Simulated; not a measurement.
## Ag: one change and its effect

System: Ag (P6₃/mmc, 2 atoms in the cell).
Method of run 1: DFT, PBEsol, PAW with the program's default frozen-core files, scalar-relativistic; relaxation of cell and atoms, no spin polarisation.

The structure derives from an entry of the Crystallography Open Database. Text and figures count atoms from 1; the logs count them from 0 in places.

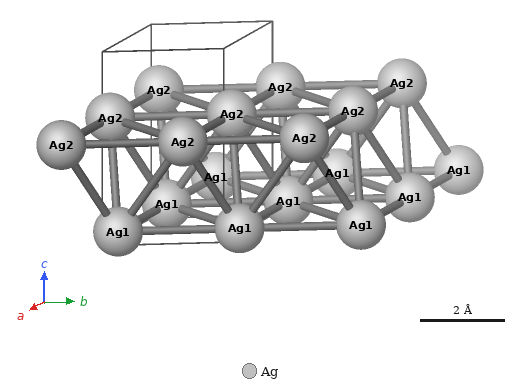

**Figure 1.** The starting structure (ball-and-stick view of the cell of the calculation, repeated 3 × 3 × 1, seen slightly off an axis; atoms are numbered from 1 in the order of the input). Near neighbours in the crystal (not all of them lie inside the picture): Ag has 12 Ag at 2.93 Å.

The input, run 1:
```yaml
crystal:
  lattice:
    - [2.93000000001, 0.0, 0.0]
    - [-1.465, 2.53745443309, 0.0]
    - [0.0, 0.0, 4.79]
  atoms:
    - { symbol: Ag, position: [0.333333333333, 0.666666666667, 0.25] }
    - { symbol: Ag, position: [0.666666666667, 0.333333333333, 0.75] }
kpoints:
  mp_grid: { grid: [16, 16, 8] }
scf:
  occupations: { method: fermi_dirac, width: 0.08 }
hamiltonian:
  xc: pbesol
  pseudopotentials: { kind: paw }
relax:
  f_tol: 0.002
  max_steps: 80
  cell: {}
output:
  forces: true
  stress: true
```

Command:
```bash
dft run input.yaml --threads 1 --pin off --max-ram 3072MiB --backend cpu --events-out ev --progress --plain --runs-dir out
```

Hardware: 1 thread of Arm Neoverse V1, 112 GiB of memory available, shared host.

Output, shortened to warnings, some set-up lines, iterations and results (run 1):
```
Basis set: ecut = 420 eV, 701 PW (Γ), exchange–correlation on 40×40×72 points (8 copies of the dense FFT grid, shifted against one another)
Symmetry: 24 space group operations
k-points: 150 of 2048
Initial density: superposition of atomic densities (neutral atoms: chi_scale 0, normalization atom), corrected by the library's trained network
[...]
SCF iter   1: F=—  HF=-15044.448367 eV  |F-HF|=—  |Δ(HF+E_count)|=         —  Δρ=9.60e-3  dr2=3.07e-2  ethr=1.77e-3  ⟨swp⟩=4.6  Hψ=12740  notcnv=0
SCF iter   2: F=—  HF=-15044.440511 eV  |F-HF|=—  |Δ(HF+E_count)|=   7.86e-3  Δρ=2.51e-3  dr2=2.03e-3  ethr=8.08e-5  ⟨swp⟩=2.4  Hψ=6447  notcnv=0
SCF iter   3: F=—  HF=-15044.439972 eV  |F-HF|=—  |Δ(HF+E_count)|=   5.38e-4  Δρ=1.04e-3  dr2=2.12e-4  ethr=5.35e-6  ⟨swp⟩=2.3  Hψ=4601  notcnv=0
SCF iter   4: F=—  HF=-15044.439951 eV  |F-HF|=—  |Δ(HF+E_count)|=   2.15e-5  Δρ=1.67e-4  dr2=5.27e-6  ethr=5.57e-7  ⟨swp⟩=2.9  Hψ=6783  notcnv=0
SCF iter   5: F=—  HF=-15044.439951 eV  |F-HF|=—  |Δ(HF+E_count)|=   1.73e-7  Δρ=4.06e-5  dr2=6.03e-7  ethr=1.39e-8  ⟨swp⟩=2.6  Hψ=6610  notcnv=0
[... 36 lines ...]
SCF iter   3: F=—  HF=-15044.486351 eV  |F-HF|=—  |Δ(HF+E_count)|=   1.93e-7  Δρ=2.15e-5  dr2=3.13e-8  ethr=9.05e-10  ⟨swp⟩=2.0  Hψ=6267  notcnv=0
SCF iter   4: F=—  HF=-15044.486351 eV  |F-HF|=—  |Δ(HF+E_count)|=   1.28e-8  Δρ=1.45e-6  dr2=3.67e-10  ethr=8.25e-11  ⟨swp⟩=2.4  Hψ=5487  notcnv=0
SCF iter   5: F=-15044.486351 eV  HF=-15044.486351 eV  |F-HF|=3.64e-12  |Δ(HF+E_count)|=  3.24e-10  Δρ=1.94e-7  dr2=1.19e-11  ethr=1.00e-12  ⟨swp⟩=3.6  Hψ=16165  notcnv=0
SCF 6 converged in 5 iterations: F = -15044.486351 eV  dr2 = 1.19e-11
relax step   6: F+E_penalty+E_count = -15044.48635054 eV  Δ(F+E_penalty+E_count) = +6.835e-4 eV  max|allowed force component| = 1.272e-17 eV/Å  Δτ_max = 0.0000 Å  P = +0.014 …
basis re-selected at this cell: Δ(F+E_penalty+E_count) = +6.835e-4 eV, ΔP = +0.012 GPa vs the last step (what re-selecting the basis moved, of the pressure what is left beyond the Pulay correction that the steps carried, after the strain that the cell walked since its last selection, with what the …
SCF converged after 5 iterations
Free energy (F): -15044.486351 eV
Harris-Foulkes:  -15044.486351 eV  (|F-HF|=3.64e-12)
Internal energy: -15044.472206 eV  (E = F + TS)
E sigma→0 (E₀):  -15044.479278 eV
Entropy (-TS):   -0.014144 eV (-7.072 meV/atom)
Fermi energy:    17.590520 eV
--- Per-component energies (eV) ---
  E_band       = -457.273564
  E_kinetic    = 1054.984958
  E_local      = -4323.901827  (includes V_loc(G=0)·N_el)
  E_nonlocal   = 164.912847
  E_hartree    = 1968.984897
  E_xc         = -367.664438
  E_vxc        = -469.138936  (∫ρ·V_xc dr)
  E_paw        = -7668.926931  (= ΣΔE_a)
  E_vpaw       = -822.100999  (= ΣTr[D̂ρ^β])
  E_aug_tail   = 0.000601  (compensation charges beyond the density's cutoff)
  E_ewald      = -5873.507791
  E_core_change = 0.645478  (= ΣΔE_core)
  E_smearing   = -0.014144  (= −TS)
  E_closure    = 0.000000  (closes the sum)
  Σ components = -15044.486351   (vs F -15044.486351, Δ=0.00e0)
--- Forces (eV/Å), atoms counted from 1 ---
  atom   1  Ag    -0.00000000    -0.00000000     0.00000000
  atom   2  Ag     0.00000000     0.00000000     0.00000000
  max |Σ_I F_I| component: 0.00e0 eV/Å
--- Stress (GPa, compression-positive) ---
        0.006818       0.000000      -0.000000
        0.000000       0.006818      -0.000000
       -0.000000      -0.000000       0.029511
  P = ⅓ Tr σ = 0.0144 GPa (0.144 kbar)
--- Relaxed structure (5 steps of the walk, 4 accepted, 1 SCFs on fresh bases) ---
  F+E_penalty+E_count = -15044.48635054 eV   max|allowed force component| = 1.272e-17 eV/Å   (the final SCF, on the basis selected at the relaxed cell)
  cell:  # Å, volume = 33.4027 Å³
    - [2.8657138454318742, -2.823501048961756e-12, 2.214140794745801e-30]
    - [-1.4328569227134922, 2.481780990122207, -1.9455316328135775e-18]
[...]
```

The input of run 2 differs as follows (lines with − go, lines with + come):
```diff
+  convergence: { dr2_threshold: 1.0e-16 }
+  max_iter: 75
```

Predict how the results change.

Both reach the same energy, so the change doesn't alter the result. The SCF takes 65 iterations over all geometry steps against 34. On the same kind of shared host run 2 took about 1.6 times as long.

Output, shortened to warnings, some set-up lines, iterations and results (run 2):
```
Basis set: ecut = 420 eV, 701 PW (Γ), exchange–correlation on 40×40×72 points (8 copies of the dense FFT grid, shifted against one another)
Symmetry: 24 space group operations
k-points: 150 of 2048
Initial density: superposition of atomic densities (neutral atoms: chi_scale 0, normalization atom), corrected by the library's trained network
[...]
SCF iter   1: F=—  HF=-15044.448367 eV  |F-HF|=—  |Δ(HF+E_count)|=         —  Δρ=9.60e-3  dr2=3.07e-2  ethr=1.77e-3  ⟨swp⟩=4.6  Hψ=12740  notcnv=0
SCF iter   2: F=—  HF=-15044.440511 eV  |F-HF|=—  |Δ(HF+E_count)|=   7.86e-3  Δρ=2.51e-3  dr2=2.03e-3  ethr=8.08e-5  ⟨swp⟩=2.4  Hψ=6447  notcnv=0
SCF iter   3: F=—  HF=-15044.439972 eV  |F-HF|=—  |Δ(HF+E_count)|=   5.38e-4  Δρ=1.04e-3  dr2=2.12e-4  ethr=5.35e-6  ⟨swp⟩=2.3  Hψ=4601  notcnv=0
SCF iter   4: F=—  HF=-15044.439951 eV  |F-HF|=—  |Δ(HF+E_count)|=   2.15e-5  Δρ=1.67e-4  dr2=5.27e-6  ethr=5.57e-7  ⟨swp⟩=2.9  Hψ=6783  notcnv=0
SCF iter   5: F=—  HF=-15044.439956 eV  |F-HF|=—  |Δ(HF+E_count)|=   5.59e-6  Δρ=4.06e-5  dr2=6.03e-7  ethr=1.39e-8  ⟨swp⟩=2.6  Hψ=6606  notcnv=0
[... 67 lines ...]
SCF iter   7: F=—  HF=-15044.486351 eV  |F-HF|=—  |Δ(HF+E_count)|=    0.00e0  Δρ=7.01e-9  dr2=1.67e-14  ethr=1.61e-15 (applied; sched 1.00e-12)  ⟨swp⟩=1.7  Hψ=4453  notcnv=0
SCF iter   8: F=—  HF=-15044.486351 eV  |F-HF|=—  |Δ(HF+E_count)|=    0.00e0  Δρ=8.25e-10  dr2=1.32e-16  ethr=4.40e-17 (applied; sched 1.00e-12)  ⟨swp⟩=2.2  Hψ=4885  notcnv=0
SCF iter   9: F=-15044.486351 eV  HF=-15044.486351 eV  |F-HF|=1.82e-12  |Δ(HF+E_count)|=    0.00e0  Δρ=1.57e-10  dr2=6.28e-18  ethr=1.00e-12  ⟨swp⟩=2.0  Hψ=6908  notcnv=0
SCF 6 converged in 9 iterations: F = -15044.486351 eV  dr2 = 6.28e-18
relax step   6: F+E_penalty+E_count = -15044.48635055 eV  Δ(F+E_penalty+E_count) = +6.835e-4 eV  max|allowed force component| = 2.078e-17 eV/Å  Δτ_max = 0.0000 Å  P = +0.015 …
basis re-selected at this cell: Δ(F+E_penalty+E_count) = +6.835e-4 eV, ΔP = +0.012 GPa vs the last step (what re-selecting the basis moved, of the pressure what is left beyond the Pulay correction that the steps carried, after the strain that the cell walked since its last selection, with what the …
SCF converged after 9 iterations
Free energy (F): -15044.486351 eV
Harris-Foulkes:  -15044.486351 eV  (|F-HF|=1.82e-12)
Internal energy: -15044.472206 eV  (E = F + TS)
E sigma→0 (E₀):  -15044.479278 eV
Entropy (-TS):   -0.014144 eV (-7.072 meV/atom)
Fermi energy:    17.590557 eV
--- Per-component energies (eV) ---
  E_band       = -457.272349
  E_kinetic    = 1054.985010
  E_local      = -4323.896838  (includes V_loc(G=0)·N_el)
  E_nonlocal   = 164.912827
  E_hartree    = 1968.983002
  E_xc         = -367.664470
  E_vxc        = -469.138979  (∫ρ·V_xc dr)
  E_paw        = -7668.926918  (= ΣΔE_a)
  E_vpaw       = -822.100974  (= ΣTr[D̂ρ^β])
  E_aug_tail   = 0.000601  (compensation charges beyond the density's cutoff)
  E_ewald      = -5873.510899
  E_core_change = 0.645478  (= ΣΔE_core)
  E_smearing   = -0.014144  (= −TS)
  E_closure    = -0.000000  (closes the sum)
  Σ components = -15044.486351   (vs F -15044.486351, Δ=0.00e0)
--- Forces (eV/Å), atoms counted from 1 ---
  atom   1  Ag     0.00000000    -0.00000000     0.00000000
  atom   2  Ag    -0.00000000     0.00000000    -0.00000000
  max |Σ_I F_I| component: 2.31e-18 eV/Å
--- Stress (GPa, compression-positive) ---
        0.006995       0.000000      -0.000000
        0.000000       0.006995      -0.000000
       -0.000000      -0.000000       0.029718
  P = ⅓ Tr σ = 0.0146 GPa (0.146 kbar)
--- Relaxed structure (5 steps of the walk, 4 accepted, 1 SCFs on fresh bases) ---
  F+E_penalty+E_count = -15044.48635055 eV   max|allowed force component| = 2.078e-17 eV/Å   (the final SCF, on the basis selected at the relaxed cell)
  cell:  # Å, volume = 33.4026 Å³
    - [2.8657126242741535, -2.823499459565415e-12, 2.2136869804490952e-30]
    - [-1.4328563121346318, 2.481779932568599, -1.945585019034437e-18]
[...]
```

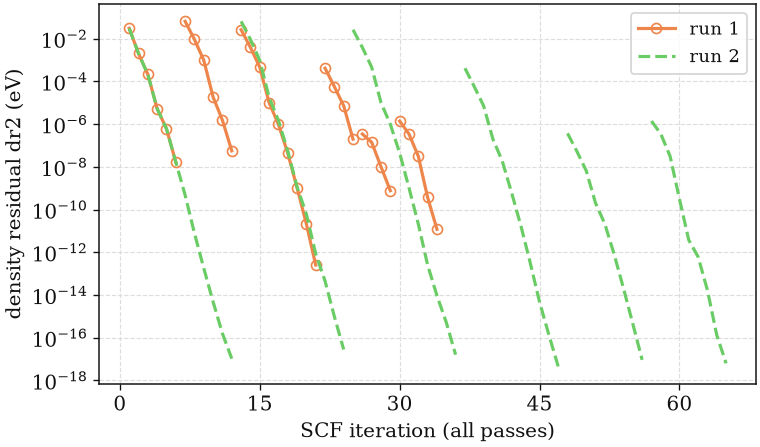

**Figure 2.** Convergence of the two runs: density residual dr2 against the SCF iteration. A break in a curve parts two SCF passes. Run 1 takes 34 iterations in all, and run 2 takes 65.

The two runs side by side:

| quantity | run 1 | run 2 |
| --- | --- | --- |
| outcome | converged | converged |
| free energy per atom (eV) | −7522.2432 | −7522.2432 |
| energy per atom, smearing taken to zero (eV) | −7522.2396 | −7522.2396 |
| pressure (GPa) | 0.01 | 0.01 |
| largest force (eV/Å) | 0.000 | 0.000 |
| SCF iterations | 34 | 65 |
| irreducible k-points | 150 | 150 |
| wall time (shared host) | 32 s | 50 s |

For run 2: The input was spoiled on purpose: an extremely tight threshold (`scf.convergence.dr2_threshold`). The threshold was met all the same, at the cost of more iterations.
